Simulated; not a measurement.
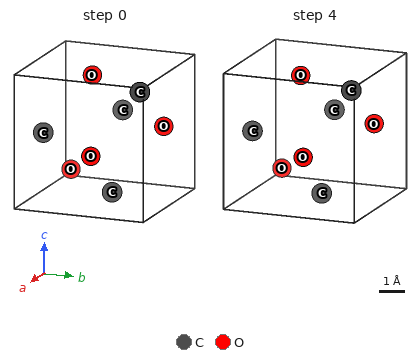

The structure of solid CO (set up in P2_13) (coarse preliminary run) before (left) and after (right) a relaxation, at one scale.

The picture is a ball-and-stick view of the cell of the calculation, seen slightly off an axis.

Theory: DFT PBEsol, scalar-relativistic, plane waves, PAW.

Input
```yaml
crystal:
  lattice:
    - [5.63, 0.0, 0.0]
    - [0.0, 5.63, 0.0]
    - [0.0, 0.0, 5.63]
  atoms:
    - { symbol: C, position: [0.958, 0.958, 0.958] }
    - { symbol: C, position: [0.542, 0.042, 0.458] }
    - { symbol: C, position: [0.458, 0.542, 0.042] }
    - { symbol: C, position: [0.042, 0.458, 0.542] }
    - { symbol: O, position: [0.067, 0.067, 0.067] }
    - { symbol: O, position: [0.433, 0.933, 0.567] }
    - { symbol: O, position: [0.567, 0.433, 0.933] }
    - { symbol: O, position: [0.933, 0.567, 0.433] }
basis:
  ecutwfc: 420
kpoints:
  mp_grid: { grid: [4, 4, 4] }
hamiltonian:
  xc: pbesol
scf:
  occupations: { method: gaussian, width: 0.1 }
output:
  forces: true
  stress: true
  eigenvalues: true
relax:
  adjacent_minimum: "off"
  f_tol: 0.05
  max_steps: 80
  cell: { stress_tol: 0.5 }
```

Command:
```bash
dft run input.yaml --threads 2 --pin off --max-ram 5120MiB --backend cpu --events-out ev --progress --plain --runs-dir out
```

Question: Summarise the run.

Answer: Over 3 accepted moves (4 points after the start) the energy falls by 167 meV per atom. The largest force component goes from 6 to 0.0016 eV/Å. Pressure: 13.45 GPa at the start and 0.20 GPa at the end. At 1 point the geometry stayed and the basis and grid were re-selected for the new cell (energy shift of 3.0 meV per atom at most each time). The largest moves relative to the cell, 0.11 Å, are those of O5, O6, O7 and O8. O6 goes along [−1 −1 1]. Largest moves by element: O 0.11 Å, C 0.06 Å. The drawn cell changes as follows: a = b = c 5.630 → 5.706 Å (+1.3 %); the volume changes by +4.1 %. Near-neighbour distances that change, for instance: C1–O5 1.063 → 1.133 Å. The space group stays P2_13 (No. 198). The run took 11 s on 2 threads of Arm Neoverse V2, with other jobs on the host, peak memory 0.37 GiB.
